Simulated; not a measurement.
## Geometry relaxation, with input and output: AlAs (part 2 of 2)

Continued. System: AlAs (slab, 8 atoms in the cell). Method: DFT PBEsol, scalar-relativistic, plane waves, PAW, no spin polarisation; cutoff 420 eV, 7×5×1 k-mesh, Gaussian smearing of 0.05 eV. The structure derives from an entry of the Crystallography Open Database. The input holds or restrains some coordinates. It belongs to a series of runs on one base structure; here: clean slab, lower half held.

Geometry of the input (Å; fractional positions):
```
4.0125  0.0000  0.0000
0.0000  5.6746  0.0000
0.0000  0.0000  23.0188
Al 0.5000  0.5000  0.3693
As 0.0000  0.2500  0.3693
Al 0.0000  0.0000  0.4564
As 0.5000  0.7500  0.4564
Al 0.5000  0.5000  0.5436
As 0.0000  0.2500  0.5436
Al 0.0000  0.0000  0.6307
As 0.5000  0.7500  0.6307
```

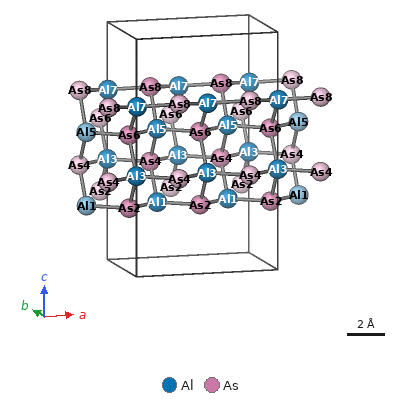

The geometry at step 2 of the log (ball-and-stick view of the 2 × 1 repeat of the cell, with the vacuum cut short, seen slightly off an axis; neighbours outside the cell are drawn fainter; atoms are numbered from 1 in the order of the input).

The program's output, continued:
```
SCF iter   1: F=—  HF=-21350.749844 eV  |F-HF|=—  |Δ(HF+E_count)|=         —  Δρ=2.17e-3  dr2=3.53e-2  ethr=3.49e-4  p=-0.034 e·Å  D=-1.19e-2 V/Å  ΔV_dip=0.27 eV  dr2_dipole=2.89e-3  V_vac-E_F(+/−)=4.67/4.39 eV  ⟨swp⟩=4.2  Hψ=1286  notcnv=0  defer=28
efield: sawtooth ramp at fractional position 0.9800 (handed on by an earlier solve), width 0.0400; the density the first Hamiltonian is built on has a dipole p = -0.034 e·Å; the dipole correction subtracts the counter field D = -1.19e-2 V/Å, which shifts the + side's vacuum level by +0.27 eV against the − side's; the planar-averaged density in the ramp window peaks in size at 8.3e-8 e/Å³
preconditioner: auto → Resta (q_TF=auto, 1.960 Å⁻¹)  ε∞=2.5  [insulator: Δε(μ)=0.965 eV  Ē_g=7.613 eV  σ=0.050 eV  W_gap=1.00  n_scr=66 (ndim 8)  ℏωp=9.2 eV  f_vac=0.591  D(μ)=0.00/eV (n_scr^D=0)  ε∞_Penn≈2.5  vacuum switching on, ρ_ref=4.2e-3 e/Å³]
SCF iter   2: F=—  HF=-21350.751596 eV  |F-HF|=—  |Δ(HF+E_count)|=   1.75e-3  Δρ=1.18e-3  dr2=2.41e-2  ethr=4.91e-5  p=-0.007 e·Å  D=-2.44e-3 V/Å  ΔV_dip=0.06 eV  dr2_dipole=9.35e-3  V_vac-E_F(+/−)=4.51/4.46 eV  ⟨swp⟩=2.5  Hψ=816  notcnv=0  defer=29
SCF iter   3: F=—  HF=-21350.752953 eV  |F-HF|=—  |Δ(HF+E_count)|=   1.36e-3  Δρ=8.30e-4  dr2=2.01e-2  ethr=3.35e-5  p=-0.048 e·Å  D=-1.67e-2 V/Å  ΔV_dip=0.38 eV  dr2_dipole=7.43e-3  V_vac-E_F(+/−)=4.75/4.37 eV  ⟨swp⟩=2.5  Hψ=678  notcnv=0  defer=29
SCF iter   4: F=—  HF=-21350.752013 eV  |F-HF|=—  |Δ(HF+E_count)|=   9.40e-4  Δρ=2.06e-4  dr2=4.38e-4  ethr=2.80e-5  p=-0.032 e·Å  D=-1.12e-2 V/Å  ΔV_dip=0.26 eV  dr2_dipole=2.57e-5  V_vac-E_F(+/−)=4.67/4.42 eV  ⟨swp⟩=2.1  Hψ=619  notcnv=0  defer=29
SCF iter   5: F=—  HF=-21350.752257 eV  |F-HF|=—  |Δ(HF+E_count)|=   2.44e-4  Δρ=6.76e-5  dr2=6.21e-5  ethr=6.09e-7  p=-0.035 e·Å  D=-1.21e-2 V/Å  ΔV_dip=0.28 eV  dr2_dipole=1.70e-6  V_vac-E_F(+/−)=4.69/4.41 eV  ⟨swp⟩=2.0  Hψ=740  notcnv=0  defer=29
SCF iter   6: F=-21350.752290 eV  HF=-21350.752287 eV  |F-HF|=2.50e-6  |Δ(HF+E_count)|=   3.07e-5  Δρ=2.88e-5  dr2=8.72e-6  ethr=3.36e-8  p=-0.036 e·Å  D=-1.24e-2 V/Å  ΔV_dip=0.28 eV  dr2_dipole=2.47e-7  V_vac-E_F(+/−)=4.70/4.42 eV  ⟨swp⟩=21.8  Hψ=5631  notcnv=0
SCF 4 converged in 6 iterations: F = -21350.752290 eV  dr2 = 8.72e-6
relax step   4: F+E_penalty+E_count = -21350.75228986 eV  Δ(F+E_penalty+E_count) = -5.526e-2 eV  max|allowed force component| = 7.086e-2 eV/Å  Δτ_max = 0.1940 Å  (6 SCF iters, dr2 threshold 2.42e-5 eV, accepted)
SCF iter   1: F=—  HF=-21350.756464 eV  |F-HF|=—  |Δ(HF+E_count)|=         —  Δρ=1.13e-3  dr2=7.17e-3  ethr=9.16e-5  p=-0.036 e·Å  D=-1.24e-2 V/Å  ΔV_dip=0.28 eV  dr2_dipole=9.70e-5  V_vac-E_F(+/−)=4.71/4.42 eV  ⟨swp⟩=3.3  Hψ=1049  notcnv=0  defer=28
efield: sawtooth ramp at fractional position 0.9800 (handed on by an earlier solve), width 0.0400; the density the first Hamiltonian is built on has a dipole p = -0.036 e·Å; the dipole correction subtracts the counter field D = -1.24e-2 V/Å, which shifts the + side's vacuum level by +0.28 eV against the − side's; the planar-averaged density in the ramp window peaks in size at 9.3e-8 e/Å³
preconditioner: auto → Resta (q_TF=auto, 1.960 Å⁻¹)  ε∞=2.4  [insulator: Δε(μ)=0.929 eV  Ē_g=7.622 eV  σ=0.050 eV  W_gap=1.00  n_scr=66 (ndim 8)  ℏωp=9.2 eV  f_vac=0.590  D(μ)=0.00/eV (n_scr^D=0)  ε∞_Penn≈2.4  vacuum switching on, ρ_ref=4.2e-3 e/Å³]
SCF iter   2: F=—  HF=-21350.755698 eV  |F-HF|=—  |Δ(HF+E_count)|=   7.66e-4  Δρ=5.86e-4  dr2=2.13e-3  ethr=9.96e-6  p=-0.031 e·Å  D=-1.06e-2 V/Å  ΔV_dip=0.24 eV  dr2_dipole=3.33e-4  V_vac-E_F(+/−)=4.67/4.43 eV  ⟨swp⟩=2.0  Hψ=680  notcnv=0  defer=28
SCF iter   3: F=—  HF=-21350.755977 eV  |F-HF|=—  |Δ(HF+E_count)|=   2.79e-4  Δρ=2.86e-4  dr2=3.07e-3  ethr=2.96e-6  p=-0.043 e·Å  D=-1.50e-2 V/Å  ΔV_dip=0.35 eV  dr2_dipole=1.25e-3  V_vac-E_F(+/−)=4.75/4.40 eV  ⟨swp⟩=2.0  Hψ=627  notcnv=0  defer=28
SCF iter   4: F=—  HF=-21350.755664 eV  |F-HF|=—  |Δ(HF+E_count)|=   3.13e-4  Δρ=7.41e-5  dr2=1.01e-4  ethr=2.96e-6  p=-0.036 e·Å  D=-1.23e-2 V/Å  ΔV_dip=0.28 eV  dr2_dipole=2.99e-5  V_vac-E_F(+/−)=4.71/4.42 eV  ⟨swp⟩=2.0  Hψ=580  notcnv=0  defer=28
SCF iter   5: F=—  HF=-21350.755670 eV  |F-HF|=—  |Δ(HF+E_count)|=   6.58e-6  Δρ=2.85e-5  dr2=1.85e-5  ethr=1.40e-7  p=-0.037 e·Å  D=-1.28e-2 V/Å  ΔV_dip=0.30 eV  dr2_dipole=1.65e-7  V_vac-E_F(+/−)=4.71/4.42 eV  ⟨swp⟩=2.0  Hψ=650  notcnv=0  defer=28
SCF iter   6: F=—  HF=-21350.755714 eV  |F-HF|=—  |Δ(HF+E_count)|=   4.36e-5  Δρ=1.13e-5  dr2=1.40e-6  ethr=2.57e-8  p=-0.037 e·Å  D=-1.29e-2 V/Å  ΔV_dip=0.30 eV  dr2_dipole=6.52e-8  V_vac-E_F(+/−)=4.72/4.42 eV  ⟨swp⟩=2.0  Hψ=678  notcnv=0  defer=28
SCF iter   7: F=—  HF=-21350.755715 eV  |F-HF|=—  |Δ(HF+E_count)|=   1.07e-6  Δρ=3.81e-6  dr2=1.49e-7  ethr=1.94e-9  p=-0.038 e·Å  D=-1.30e-2 V/Å  ΔV_dip=0.30 eV  dr2_dipole=5.48e-9  V_vac-E_F(+/−)=4.72/4.42 eV  ⟨swp⟩=2.0  Hψ=814  notcnv=0  defer=28
SCF iter   8: F=-21350.755715 eV  HF=-21350.755715 eV  |F-HF|=1.78e-8  |Δ(HF+E_count)|=   1.02e-7  Δρ=1.28e-6  dr2=1.30e-8  ethr=1.39e-10  p=-0.038 e·Å  D=-1.30e-2 V/Å  ΔV_dip=0.30 eV  dr2_dipole=1.38e-11  V_vac-E_F(+/−)=4.72/4.42 eV  ⟨swp⟩=19.4  Hψ=4334  notcnv=0
SCF 5 converged in 8 iterations: F = -21350.755715 eV  dr2 = 1.30e-8
relax step   5: F+E_penalty+E_count = -21350.75571505 eV  Δ(F+E_penalty+E_count) = -3.425e-3 eV  max|allowed force component| = 1.816e-2 eV/Å  Δτ_max = 0.0648 Å  (8 SCF iters, accepted)
WARN: The output density's exchange-correlation potential varies sharply where the density is thin. Do not read a vacuum level from v_tot or v_xc, or from such a field of the output density. On a cell that repeats whose density bears no net charge and no dipole along the vacuum's axis use v_es (v_loc + v_h of the components); under efield.dipole_correction with no amplitude use v_es + v_field, which holds any external_charges[].barrier, or the levels of the report's work_function block, which leave it out; under a non-zero efield.amplitude the vacuum is tilted and has no level; on a cell that repeats and bears such a dipole with no correction it is tilted too, and efield.dipole_correction with no amplitude gives each side of its ramp a level where efield: is served; in a cell that repeats whose density bears a net charge (total_charge, or a fill off its count) it is curved and has none; of a slab under crystal.periodic whose density bears no net charge use v_es, which has a level on each side, short of where the two are joined; of another it falls or rises all the way out and has none; of a slab beside external_charges read slab_vacuum_level instead, which it has where they leave it neutral. The grid or the basis barely resolves most such structure, and the values can differ between equally converged runs; as a rule a tighter scf.convergence.dr2_threshold does not remove it. Where the density itself ripples (under the LDA too) a higher basis.ecutwfc lessens it. The files hold the spikes' plane waves up to the density's cutoff. Files: v_tot_of_output_density and the like, and their columns of v_z.tsv (output.write_potential); v_xc_of_output_density and the like, and their columns of v_comp_z.tsv (output.write_potential_components). Measured: with its Gaussian average of σ = 0.25 Å subtracted twice, the exchange-correlation potential is over 0.1 eV at 60 of the grid points where the equally averaged density (valence and model cores) is under 1e-3 e/Å³, and 0.194 eV at the most among them, at an averaged density of 9.2e-4 e/Å³. The input density's (outcome.potential() and, of a run that writes arrays, v_tot and v_xc) is over 0.1 eV, so measured, at 60 points of its own thin density, 0.194 eV at the most. See output.write_potential in the manual, Limitations
SCF converged after 8 iterations
Free energy (F): -21350.755715 eV
Harris-Foulkes:  -21350.755715 eV  (|F-HF|=1.78e-8)
Internal energy: -21350.755715 eV  (E = F + TS)
E sigma→0 (E₀):  -21350.755715 eV
Fermi energy:    -0.624188 eV
Dipole field:    D = -0.013016 V/Å  (p = -0.037701 e·Å, saw-weighted, corrected)
Work function:   Φ+ = 4.7200 eV   Φ− = 4.4204 eV
Levels:          The Fermi level and band energies are counted from a zero that moves with the ramp; work functions are not
--- Per-component energies (eV) ---
  E_band       = -1594.131428
  E_kinetic    = 499.365991
  E_local      = -42414.636608  (includes V_loc(G=0)·N_el)
  E_nonlocal   = -2631.018503
  E_hartree    = 21235.496021
  E_xc         = -467.767089
  E_vxc        = -427.639103  (∫ρ·V_xc dr)
  E_paw        = -8991.411277  (= ΣΔE_a)
  E_vpaw       = 908.769150  (= ΣTr[D̂ρ^β])
  E_aug_tail   = 0.000021  (compensation charges beyond the density's cutoff)
  E_efield     = 0.000245  (sawtooth field / dipole correction)
  E_vefield    = 0.026898  (∫n·V_field dr)
  E_ewald      = 11415.273213
  E_core_change = 3.942271  (= ΣΔE_core)
  E_smearing   = -0.000000  (= −TS)
  E_closure    = 0.000000  (closes the sum)
  Σ components = -21350.755715   (vs F -21350.755715, Δ=0.00e0)
--- Forces (eV/Å), atoms counted from 1 ---
  atom   1  Al     0.00000000    -1.10583798     1.38280147
  atom   2  As     0.00000000     0.37792827    -1.19010880
  atom   3  Al     0.00000000     0.42372158     0.05195674
  atom   4  As     0.00000000     0.31308864    -0.23586997
  atom   5  Al     0.00000000    -0.00347505     0.00240914
  atom   6  As     0.00000000    -0.00715672    -0.01673021
  atom   7  Al     0.00000000    -0.01641771     0.01149847
  atom   8  As     0.00000000     0.01816433    -0.00596593
  max |Σ_I F_I| component: 1.54e-5 eV/Å
--- Band table (eV; the first three rows and the last of 12) ---
  k-point 0: bands = ["-35.6891", "-35.6802", "-35.6762", "-35.6627", "-35.6557", "-35.6452", "-35.6375", "-35.6328", "-35.6209", "-35.6118", "-35.3433", "-35.3304", "-35.3088", "-35.2980", "-35.2892", "-35.1821", "-35.1774", "-35.1114", "-35.0918", "-35.0767", "-12.7051", "-11.8341", "-11.0819", "-10.8276", "-6.3263", "-5.5048", "-4.6727", "-3.9327", "-3.2864", "-3.0748", "-2.9250", "-2.3087", "-1.9550", "-1.5432", "-1.2465", "-1.1784", "-0.0805", "0.5586", "1.3046", "1.7343", "2.0996", "2.5532", "3.0506", "3.4405"]
  k-point 1: bands = ["-35.6891", "-35.6802", "-35.6762", "-35.6627", "-35.6557", "-35.6452", "-35.6375", "-35.6328", "-35.6209", "-35.6118", "-35.3433", "-35.3304", "-35.3088", "-35.2980", "-35.2892", "-35.1821", "-35.1774", "-35.1114", "-35.0918", "-35.0767", "-12.5860", "-11.7796", "-11.2215", "-10.9566", "-6.1684", "-5.8142", "-4.7430", "-3.5239", "-3.4227", "-2.9500", "-2.7904", "-2.2415", "-1.9058", "-1.6404", "-1.3890", "-1.2038", "0.1729", "0.7277", "1.2883", "1.7222", "2.0097", "2.3321", "2.9070", "3.5756"]
  k-point 2: bands = ["-35.6891", "-35.6802", "-35.6762", "-35.6627", "-35.6557", "-35.6452", "-35.6375", "-35.6328", "-35.6209", "-35.6118", "-35.3433", "-35.3304", "-35.3088", "-35.2980", "-35.2892", "-35.1821", "-35.1774", "-35.1114", "-35.0918", "-35.0767", "-12.2522", "-11.8243", "-11.4723", "-11.1337", "-6.2614", "-5.7290", "-4.8747", "-4.0281", "-2.6819", "-2.5979", "-2.3802", "-2.1411", "-1.9951", "-1.7645", "-1.6536", "-1.1914", "0.0248", "1.0159", "1.3196", "1.7949", "1.9807", "2.5997", "2.9679", "3.3454"]
  k-point 11: bands = ["-35.6884", "-35.6801", "-35.6765", "-35.6631", "-35.6549", "-35.6451", "-35.6379", "-35.6326", "-35.6198", "-35.6121", "-35.3422", "-35.3308", "-35.3092", "-35.2979", "-35.2888", "-35.1812", "-35.1778", "-35.1113", "-35.0922", "-35.0762", "-11.5321", "-11.3866", "-10.8563", "-10.5621", "-6.6043", "-6.2076", "-5.9437", "-5.8335", "-4.0856", "-3.7917", "-3.3583", "-2.9601", "-2.6936", "-2.3338", "-1.8608", "-1.1942", "-0.0634", "0.8463", "1.9917", "2.3812", "2.5476", "3.1836", "3.4894", "3.6017"]
--- Relaxed structure (5 steps of the walk, 5 accepted, 0 SCFs on fresh bases) ---
  F+E_penalty+E_count = -21350.75571505 eV   max|allowed force component| = 1.816e-2 eV/Å
  atoms:
    - { symbol: Al, position: [0.5, 0.5, 0.3692630882] }
    - { symbol: As, position: [0.0, 0.25, 0.3692630882] }
    - { symbol: Al, position: [0.0, 0.0, 0.4564210294] }
    - { symbol: As, position: [0.5, 0.75, 0.4564210294] }
    - { symbol: Al, position: [0.5, 0.502404271727685, 0.5475101113490869] }
    - { symbol: As, position: [0.0, 0.2548787232855437, 0.5438701023957516] }
    - { symbol: Al, position: [0.0, -0.07437618718067521, 0.6096586330604236] }
    - { symbol: As, position: [0.5, 0.7192183136190382, 0.6397511236125075] }
```

Trajectory as extended XYZ (Å, eV, eV/Å), 5 frames, from step=1 to step=5:
```
8
Lattice="4.0125 0.0000 0.0000 0.0000 5.6746 0.0000 0.0000 0.0000 23.0188" Properties=species:S:1:pos:R:3:forces:R:3 step=1 energy=-21350.12473
Al    2.0063    2.8373    8.5000    0.0000  -0.9732   1.3359
As    0.0000    1.4186    8.5000    0.0000   0.3156  -1.0511
Al    0.0000    0.0000   10.5063    0.0000   0.1264  -0.0560
As    2.0063    4.2559   10.5063    0.0000   0.5309  -0.5780
Al    2.0063    2.8373   12.5125    0.0000   0.1265   0.0558
As    0.0000    1.4186   12.5125    0.0000   0.5310   0.5783
Al    0.0000    0.0000   14.5188    0.0000  -0.9731  -1.3359
As    2.0063    4.2559   14.5188    0.0000   0.3156   1.0512
8
Lattice="4.0125 0.0000 0.0000 0.0000 5.6746 0.0000 0.0000 0.0000 23.0188" Properties=species:S:1:pos:R:3:forces:R:3 step=2 energy=-21350.50912
Al    2.0063    2.8373    8.5000    0.0000  -1.0522   1.3637
As    0.0000    1.4186    8.5000    0.0000   0.3540  -1.1196
Al    0.0000    0.0000   10.5063    0.0000   0.3783   0.1609
As    2.0063    4.2559   10.5063    0.0000   0.5562  -0.5151
Al    2.0063    2.8828   12.5479    0.0000   0.1496   0.2475
As    0.0000    1.4773   12.5267    0.0000   0.1071   0.1984
Al    0.0000   -0.1194   14.3648    0.0000  -0.5170  -0.8702
As    2.0063    4.2180   14.6379    0.0000   0.0253   0.5350
8
Lattice="4.0125 0.0000 0.0000 0.0000 5.6746 0.0000 0.0000 0.0000 23.0188" Properties=species:S:1:pos:R:3:forces:R:3 step=3 energy=-21350.69704
Al    2.0063    2.8373    8.5000    0.0000  -1.1010   1.3717
As    0.0000    1.4186    8.5000    0.0000   0.3842  -1.1682
Al    0.0000    0.0000   10.5063    0.0000   0.4929   0.1952
As    2.0063    4.2559   10.5063    0.0000   0.4937  -0.3644
Al    2.0063    2.9125   12.5967    0.0000   0.0182   0.2013
As    0.0000    1.4984   12.5243    0.0000  -0.0012   0.0049
Al    0.0000   -0.2321   14.2058    0.0000  -0.2850  -0.3680
As    2.0063    4.1808   14.7257    0.0000  -0.0004   0.1281
8
Lattice="4.0125 0.0000 0.0000 0.0000 5.6746 0.0000 0.0000 0.0000 23.0188" Properties=species:S:1:pos:R:3:forces:R:3 step=4 energy=-21350.75229
Al    2.0063    2.8373    8.5000    0.0000  -1.1134   1.3756
As    0.0000    1.4186    8.5000    0.0000   0.3899  -1.1936
Al    0.0000    0.0000   10.5063    0.0000   0.4545   0.0768
As    2.0063    4.2559   10.5063    0.0000   0.3714  -0.2359
Al    2.0063    2.8858   12.6180    0.0000  -0.0617   0.0029
As    0.0000    1.4732   12.5096    0.0000  -0.0066   0.0319
Al    0.0000   -0.3652   14.0647    0.0000  -0.0709  -0.0425
As    2.0063    4.1195   14.7415    0.0000   0.0377  -0.0144
8
Lattice="4.0125 0.0000 0.0000 0.0000 5.6746 0.0000 0.0000 0.0000 23.0188" Properties=species:S:1:pos:R:3:forces:R:3 step=5 energy=-21350.75571
Al    2.0063    2.8373    8.5000    0.0000  -1.1058   1.3828
As    0.0000    1.4186    8.5000    0.0000   0.3779  -1.1901
Al    0.0000    0.0000   10.5063    0.0000   0.4237   0.0520
As    2.0063    4.2559   10.5063    0.0000   0.3131  -0.2359
Al    2.0063    2.8509   12.6030    0.0000  -0.0035   0.0024
As    0.0000    1.4463   12.5192    0.0000  -0.0072  -0.0167
Al    0.0000   -0.4221   14.0336    0.0000  -0.0164   0.0115
As    2.0063    4.0813   14.7263    0.0000   0.0182  -0.0060
```

Key numbers:

| quantity | value |
| --- | --- |
| outcome | converged under the restraints of the input |
| electrons treated | 72 |
| free energy | −21350.7557 eV |
| vacuum level above the Fermi level, top face | 4.72 eV |
| vacuum level above the Fermi level, bottom face | 4.42 eV |
| Fermi energy | −0.624 eV |
| gap on the k-point mesh | 0.93 eV |
| final volume | 524.13 Å³ |
| vacuum level above the Fermi level (upper face) | 4.72 eV |
| largest force (length of the vector) at the end, held atoms and coordinates included | 1.771 eV/Å |
| hardware | 4 threads of Intel Xeon @ 2.50GHz (Skylake/Cascade Lake), 32 GiB of memory available, shared host |
| wall time | 53 s (CPU time 3.2 min) |
| peak memory | 1.1 GiB |

Notes:

The program warns: the exchange-correlation potential is rough where the density is thin.
